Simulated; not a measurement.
The calculation's input:

```
crystal:
  lattice:
    - [-6.6999344334, -6.6999344334, 6.6999344334]
    - [6.6999344334, 6.6999344334, 6.6999344334]
    - [-6.6999344334, 6.6999344334, -6.6999344334]
  atoms:
    - { symbol: K, position: [0.5, 0.5, 0.0] }
    - { symbol: K, position: [0.25, 0.75, 0.0] }
    - { symbol: K, position: [0.75, 0.5, 0.75] }
    - { symbol: K, position: [0.5, 0.75, 0.75] }
    - { symbol: K, position: [0.25, 0.0, 0.75] }
    - { symbol: K, position: [0.0, 0.5, 0.5] }
    - { symbol: K, position: [0.75, 0.75, 0.5] }
    - { symbol: K, position: [0.5, 0.0, 0.5] }
    - { symbol: K, position: [0.25, 0.25, 0.5] }
    - { symbol: K, position: [0.0, 0.75, 0.25] }
    - { symbol: K, position: [0.75, 0.0, 0.25] }
    - { symbol: K, position: [0.5, 0.25, 0.25] }
    - { symbol: K, position: [0.0, 0.0, 0.0] }
    - { symbol: K, position: [0.75, 0.25, 0.0] }
    - { symbol: K, position: [0.0, 0.25, 0.75] }
    - { symbol: Br, position: [0.0, 0.5, 0.0], spin: 0.167 }
    - { symbol: Br, position: [0.25, 0.5, 0.75] }
    - { symbol: Br, position: [0.0, 0.75, 0.75] }
    - { symbol: Br, position: [0.5, 0.5, 0.5], spin: 0.167 }
    - { symbol: Br, position: [0.25, 0.75, 0.5], spin: 0.167 }
    - { symbol: Br, position: [0.0, 0.0, 0.5] }
    - { symbol: Br, position: [0.75, 0.5, 0.25] }
    - { symbol: Br, position: [0.5, 0.75, 0.25], spin: 0.167 }
    - { symbol: Br, position: [0.25, 0.0, 0.25] }
    - { symbol: Br, position: [0.0, 0.25, 0.25], spin: 0.167 }
    - { symbol: Br, position: [0.75, 0.75, 0.0] }
    - { symbol: Br, position: [0.5, 0.0, 0.0] }
    - { symbol: Br, position: [0.25, 0.25, 0.0], spin: 0.167 }
    - { symbol: Br, position: [0.75, 0.0, 0.75] }
    - { symbol: Br, position: [0.5, 0.25, 0.75] }
    - { symbol: Br, position: [0.75, 0.25, 0.5] }
  host:
    lattice:
      - [0.0, 3.3499672167, 3.3499672167]
      - [3.3499672167, 0.0, 3.3499672167]
      - [3.3499672167, 3.3499672167, 0.0]
    atoms:
      - { symbol: K, position: [0.0, 0.0, 0.0] }
      - { symbol: Br, position: [0.5, 0.5, 0.5] }
basis:
  ecutwfc: 420
  xc_grid: 2
kpoints:
  mp_grid: { grid: [2, 2, 2], shift: [0.5, 0.5, 0.5] }
hamiltonian:
  xc: pbe
scf:
  occupations: { method: gaussian, width: 0.01 }
output:
  forces: true
  stress: false
  eigenvalues: true
  populations: true
  charged_corrections:
    defect_position: [0.25, 0.5, 0.25]
    epsilon: [[5.6559, 0.0, 0.0], [0.0, 5.6559, 0.0], [0.0, 0.0, 5.6559]]
  write_density: true
  write_potential: true
  elf: true
  volumetric_format: npy
magnetization:
  spin_polarized: true
relax:
  adjacent_minimum: "off"
  f_tol: 0.025
  max_steps: 45
```

Command:

```sh
dft run input.yaml --threads 4 --pin off --max-ram 6144MiB --backend cpu --events-out ev --progress --plain --runs-dir out
```

The fields are those of the relaxed geometry.

Spin-polarised.

These are results of DFT PBE, scalar-relativistic, plane waves, PAW, not measurements.

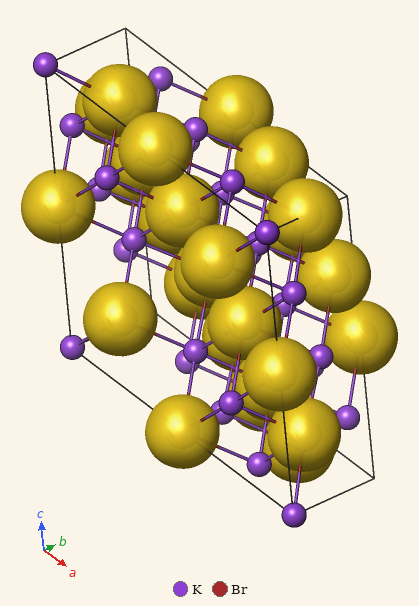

K15Br16 (cell with a defect). Isosurface of the ELF at 0.75 (yellow), seen slightly off an axis. Only the valence region is drawn (cores and ρ < 0.01 e/Å³ removed). Sticks mark near contacts.

Core electrons are frozen (PAW), and the valence fields are smoothed inside the atomic spheres.

Question: Identify the bonds, lone pairs and shells in this picture.

Answer: The ELF exceeds this value in 16 regions wrapped around Br (the valence shell of each), counted in one cell of 31 atoms. Regions shared between cells count once.

Values along some short contacts:
K–Br (3.23 Å): the ELF is about 0.15 at the midpoint (no shared electron pair shows on this line). K–Br (3.32 Å): the ELF is about 0.10 at the midpoint: no localised pair shows between them.

Cost: the PBE relaxation behind this (31 atoms in its input) needed 49 s on 4 threads of Intel Xeon Platinum 8581C (Emerald Rapids), with a peak memory of 3.2 GiB. The machine was shared with other jobs. The program was a development build.
